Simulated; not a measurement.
System: LiNbO₃, space group C2/m (No. 12).

Input of the run:
```
crystal:
  lattice:
    - [2.51274998, -4.8152026692, 0.0449012105]
    - [2.51274998, 4.8152026692, 0.0449012105]
    - [-1.1048682783, 0.0, 4.928056306]
  atoms:
    - { symbol: Li, position: [0.3358891891, 0.6641108109, 0.5] }
    - { symbol: Li, position: [0.6641108109, 0.3358891891, 0.5] }
    - { symbol: Nb, position: [0.1561005154, 0.8438994846, 0.0] }
    - { symbol: Nb, position: [0.8438994846, 0.1561005154, 0.0] }
    - { symbol: O, position: [0.8018472776, 0.8018472776, 0.7971938257] }
    - { symbol: O, position: [0.1981527224, 0.1981527224, 0.2028061743] }
    - { symbol: O, position: [0.0363968752, 0.4521036303, 0.7635708758] }
    - { symbol: O, position: [0.5478963697, 0.9636031248, 0.2364291242] }
    - { symbol: O, position: [0.9636031248, 0.5478963697, 0.2364291242] }
    - { symbol: O, position: [0.4521036303, 0.0363968752, 0.7635708758] }
kpoints:
  mp_grid: { grid: [4, 4, 4] }
hamiltonian:
  xc: pbesol
scf:
  occupations: { method: fixed }
phonons:
  method: dfpt
  dielectric: true
  qpoints: [[0, 0, 0]]
  rigid_motions: translations
```

Run as:
```bash
dft run input.yaml --threads 4 --pin off --max-ram 6451MiB --backend cpu --events-out ev --progress --plain --runs-dir out
```

How it was computed, with an electronic-structure code: perturbation theory at the zone centre of a relaxed insulator, optical modes (intensities summed over a level), dielectric tensors and Born charges, a negative frequency is imaginary, spin-unpolarised plane waves. Level: PBEsol.

periodic directions 3; potentials PAW; wave cutoff 420 eV; k mesh 4×4×4.

Describe the result: the infrared spectrum of the zone-centre phonons.

The strongest infrared line is at 323.6 cm⁻¹, followed by 382.7 (43 % of it), 298.1 (41 % of it) and 335.6 (37 % of it).

```json
{"frequency (cm⁻¹)": "67.0", "infrared ((debye/Å)²/amu)": "0"}
{"frequency (cm⁻¹)": "181.6", "infrared ((debye/Å)²/amu)": "0"}
{"frequency (cm⁻¹)": "208.2", "infrared ((debye/Å)²/amu)": "0.006"}
{"frequency (cm⁻¹)": "216.2", "infrared ((debye/Å)²/amu)": "0.15"}
{"frequency (cm⁻¹)": "232.2", "infrared ((debye/Å)²/amu)": "0"}
{"frequency (cm⁻¹)": "238.9", "infrared ((debye/Å)²/amu)": "0"}
{"frequency (cm⁻¹)": "247.3", "infrared ((debye/Å)²/amu)": "0.699"}
{"frequency (cm⁻¹)": "268.2", "infrared ((debye/Å)²/amu)": "0"}
{"frequency (cm⁻¹)": "270.7", "infrared ((debye/Å)²/amu)": "0"}
{"frequency (cm⁻¹)": "298.1", "infrared ((debye/Å)²/amu)": "41.1"}
{"frequency (cm⁻¹)": "323.0", "infrared ((debye/Å)²/amu)": "0"}
{"frequency (cm⁻¹)": "323.6", "infrared ((debye/Å)²/amu)": "99.7"}
{"frequency (cm⁻¹)": "335.6", "infrared ((debye/Å)²/amu)": "36.7"}
{"frequency (cm⁻¹)": "343.1", "infrared ((debye/Å)²/amu)": "0"}
{"frequency (cm⁻¹)": "363.6", "infrared ((debye/Å)²/amu)": "0"}
{"frequency (cm⁻¹)": "382.7", "infrared ((debye/Å)²/amu)": "42.9"}
{"frequency (cm⁻¹)": "413.4", "infrared ((debye/Å)²/amu)": "6.45"}
{"frequency (cm⁻¹)": "478.8", "infrared ((debye/Å)²/amu)": "0"}
{"frequency (cm⁻¹)": "485.8", "infrared ((debye/Å)²/amu)": "0"}
{"frequency (cm⁻¹)": "491.7", "infrared ((debye/Å)²/amu)": "20.5"}
{"frequency (cm⁻¹)": "510.4", "infrared ((debye/Å)²/amu)": "15.9"}
{"frequency (cm⁻¹)": "526.9", "infrared ((debye/Å)²/amu)": "0"}
{"frequency (cm⁻¹)": "591.3", "infrared ((debye/Å)²/amu)": "14.8"}
{"frequency (cm⁻¹)": "637.5", "infrared ((debye/Å)²/amu)": "0"}
{"frequency (cm⁻¹)": "650.1", "infrared ((debye/Å)²/amu)": "0"}
{"frequency (cm⁻¹)": "688.5", "infrared ((debye/Å)²/amu)": "0"}
{"frequency (cm⁻¹)": "750.5", "infrared ((debye/Å)²/amu)": "0.052"}
```

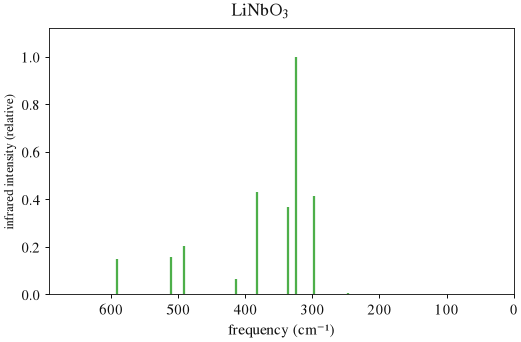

The spectrum is scaled to its strongest line. These are zero-field (TO) frequencies; inactive modes don't show.

Time and hardware: the PBEsol phonon run behind this took 1.8 min on 4 threads of Arm Neoverse V2, with a peak memory of 1.3 GiB. The host was shared, and the program was a development build.
